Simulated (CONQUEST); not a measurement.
## BaZn: 7 runs along one coordinate

System: BaZn (Pm-3m, 2 atoms in the cell).
Method: Kohn-Sham DFT of a periodic cell, PBE, PseudoDojo NC PBE, no spin polarisation (CONQUEST 1.3).

The 7 runs differ only in the geometry, by an even scaling of the cell at fixed fractional positions. The structure derives from a Materials Project entry.

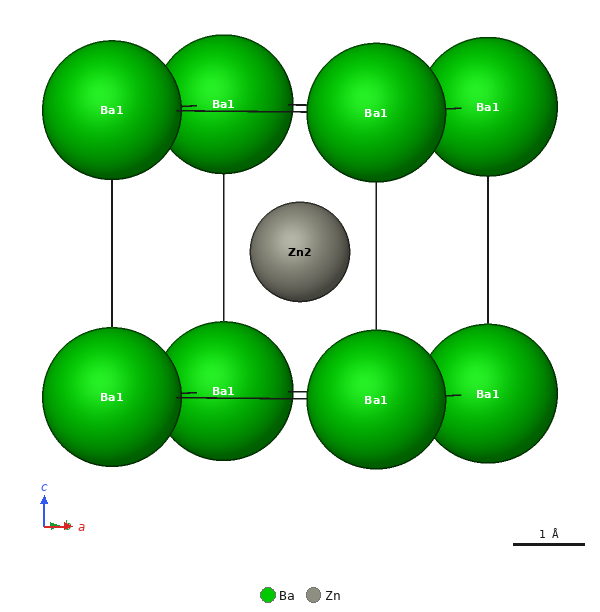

Figure 1. The structure of run 4 (spheres-only view of the cell of the calculation, seen at an oblique angle; atoms are numbered from 1 in the order of the input).

**Input of run 4**
```
IO.Title BaZn
IO.Coordinates coords.dat
IO.FractionalAtomicCoords T
IO.Iprint 2
IO.Iprint_init 1
General.NumberOfSpecies 2
General.PseudopotentialType hamann
AtomMove.TypeOfRun static
AtomMove.FullStress T
Grid.PointsAlongX 40
Grid.PointsAlongY 40
Grid.PointsAlongZ 40
DM.SolutionMethod diagon
Diag.MPMesh T
Diag.GammaCentred T
Diag.MPMeshX 7
Diag.MPMeshY 7
Diag.MPMeshZ 7
Diag.kT 0.00183747
minE.SCTolerance 1e-6
SC.MaxIters 100
IO.AtomChargeOutput T
%block ChemicalSpeciesLabel
1 137.330 Ba
2 65.390 Zn
%endblock
```

Command:
```bash
Conquest
```

Lattice vectors (Å) and fractional positions of run 4:
```
   4.078513    0.000000    0.000000
   0.000000    4.078513    0.000000
   0.000000    0.000000    4.078513
Ba  0.000000  0.000000  0.000000
Zn  0.500000  0.500000  0.500000
```

Run 3 has the same physical settings and fractional positions; its lattice vectors (Å) are:
```
   4.051140    0.000000    0.000000
   0.000000    4.051140    0.000000
   0.000000    0.000000    4.051140
```

**Results, with one run withheld**

```tsv
run	volume per atom (Å³)	free energy per atom, from the lowest run given (meV)	pressure (GPa)
1	31.886	27.92	2.96
2	32.565	17.52	2.10
3	33.243	?	?
4	33.922	4.33	0.92
5	34.600	1.40	0.53
6	35.278	0.00	0.04
7	35.957	0.46	−0.35
```

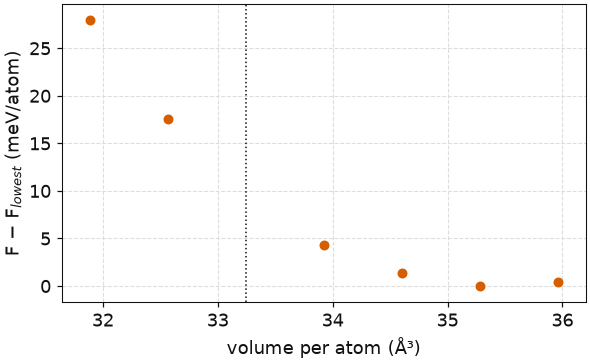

Figure 2. Free energy per atom of the runs given; the dotted line marks run 3.

Estimate the energy of run 3 from the others.

A cubic polynomial in V^(−2/3) (the Birch–Murnaghan form), fitted to the 6 runs given, misses them by at most 0.11 meV per atom. With x = V^(−2/3) − 0.09531 Å⁻², it reads F = 4.0593 + 3142.5 x + 6.1743e+05 x² + 4.1888e+06 x³ (meV per atom). At run 3 it gives 9.75 meV per atom, and the run itself gives 9.72. The slope of the fit gives a pressure −dF/dV of 1.53 GPa there, and the run prints 1.56 GPa. The fit has its minimum at 35.433 Å³ per atom, where V d²F/dV² gives 20.2 GPa: the bulk modulus at this level, since symmetry fixes the shape and the positions.

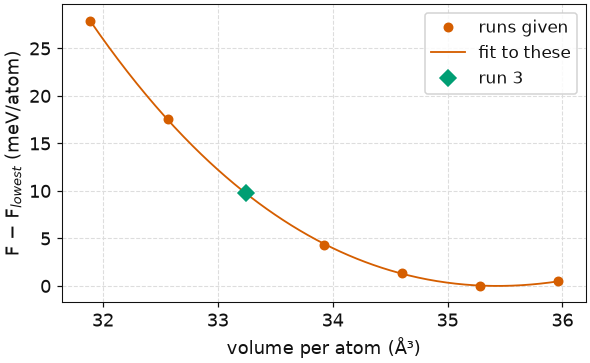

Figure 3. The fit and the withheld run.

**Some lines of the output (run 3)**
```
[...]
          DFT Total Energy                 :      -237.128013574975796 Ha
          Free Energy (E-TS)               :      -237.129028540998291 Ha
          DFT Total Energy                 :      -237.128483787567575 Ha
          Free Energy (E-TS)               :      -237.129052702553793 Ha
          DFT Total Energy                 :      -237.128487250716148 Ha
          Free Energy (E-TS)               :      -237.129052741909305 Ha
          DFT Total Energy                 :      -237.128487273067037 Ha
          Free Energy (E-TS)               :      -237.129052506592785 Ha
          DFT Total Energy                 :      -237.128486858700171 Ha
          Free Energy (E-TS)               :      -237.129052733306310 Ha
          DFT Total Energy                 :      -237.128487158183475 Ha
      | Free Energy as E-TS      =      -237.129052733306310 Ha
      |* DFT total energy        =      -237.128487158183475 Ha
    force: Average pressure:      1.55940750 GPa
```

Notes: With a small basis of atomic orbitals these values can differ much from converged plane-wave results.

Run times: 7 timed runs behind this (PBE equation of state) needed 33 to 37 s of wall time each (median 35 s), on one thread of AMD EPYC 9R45 (Zen 5). The hosts were shared with other jobs.
